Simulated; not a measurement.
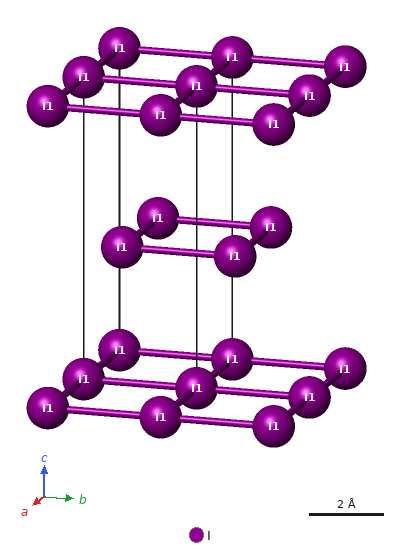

Reference structure: a symmetric starting cell of I. Style: ball-and-stick. Shown: the conventional cell (2 times the calculation's cell), repeated 2 × 2 × 1 with one cell outlined, slightly off an axis. Lengths and directions refer to the drawn axes.

Method: DFT PBEsol, scalar-relativistic, plane waves, PAW. (plane-wave cutoff 420 eV; k-point mesh 18 × 18 × 18; occupations gaussian; smearing width 0.1 eV; no spin polarisation)

The variant: The cell is strained by −5.3 % along c and +3.7 % across it (volume +1.9 %), the atoms keeping their fractional coordinates. No relaxation follows. The starting cell wasn't computed here and needn't be at equilibrium, so the pressure needn't be due to the change alone.

The input:
```yaml
crystal:
  lattice:
    - [-1.6779003307, 1.6779003307, 4.040351155]
    - [1.6779003307, -1.6779003307, 4.040351155]
    - [1.6779003307, 1.6779003307, -4.040351155]
  atoms:
    - { symbol: I, position: [0.0, 0.0, 0.0] }
basis:
  ecutwfc: 420
kpoints:
  mp_grid: { grid: [18, 18, 18] }
hamiltonian:
  xc: pbesol
scf:
  occupations: { method: gaussian, width: 0.1 }
output:
  forces: true
  stress: true
  eigenvalues: true
```

Run as
```bash
dft run input.yaml --threads 1 --pin off --max-ram 1331MiB --backend cpu --events-out ev --progress --plain --runs-dir out
```

Question: Predict the response.

Answer: The pressure is −3.3 GPa (not all of it need come from the change, since the unchanged cell can be under pressure at this level too). The principal stresses (compression positive) are −0.4 GPa along c and −4.7 GPa across it. All forces vanish by symmetry. Among the bonded contacts that change: I–I 3.235 → 3.356 Å. The space group stays I4/mmm (No. 139).

Drawn alike, the variant:

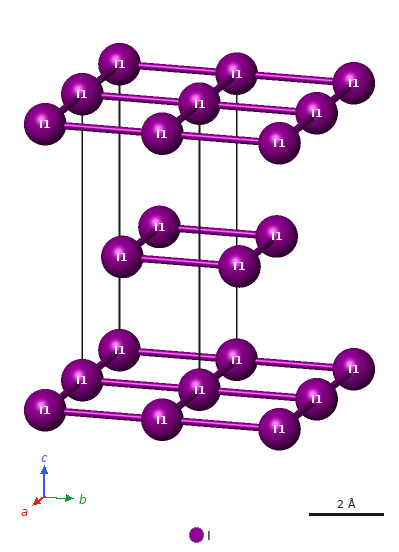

Limits of the set-up: an odd number of electrons was run without spin polarisation, which fails if the electron would localise.

Timing: the PBEsol single point behind this took 27 s of wall time on one thread (processor not recorded). The program was a development build.
